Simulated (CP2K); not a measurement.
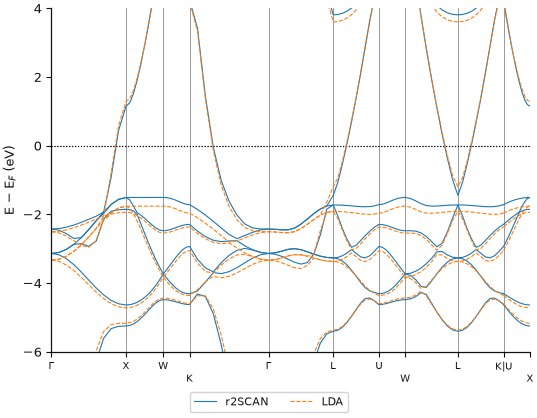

Band structures of fcc Cu, space group Fm-3m (No. 225), 1 atom in the primitive cell (cubic a = 3.615 Å), by two methods on the same cell. Each is counted from its own Fermi level.

What changes from one method to the other?

Both give a metal. Levels within 1 eV of the Fermi level differ by 0.08 eV on average and by 0.13 eV at most (between Γ and X). Filled levels 1 to 5 eV under it lie 0.11 eV deeper on average in LDA than in r2SCAN.

Settings. r2SCAN: POTENTIAL_UZH Cu GTH-SCAN-q11; TZVP-MOLOPT-SCAN-GTH basis, no spin polarisation, no spin-orbit coupling, 13×13×13 k mesh, Fermi-Dirac smearing of 0.05 eV (CP2K 2026.2). LDA: GTH_POTENTIALS Cu GTH-PADE-q11; TZVP-MOLOPT-PBE-GTH basis, no spin polarisation, no spin-orbit coupling, 13×13×13 k mesh, Fermi-Dirac smearing of 0.026 eV (CP2K).

The cell is at −5 GPa in r2SCAN and −10 GPa in LDA. The basis of atomic orbitals isn't converged, which shifts gaps and empty levels.

Wall-clock times: LDA band structure, 3.9 min; r2SCAN band structure, 5 min. They ran on 2 threads of Arm Neoverse V1. Launch command: `OMP_NUM_THREADS=2 cp2k.psmp -i cu_bands.inp -o cu_bands.out`. This isn't a like-for-like benchmark. The hosts were shared, so the times are rough.
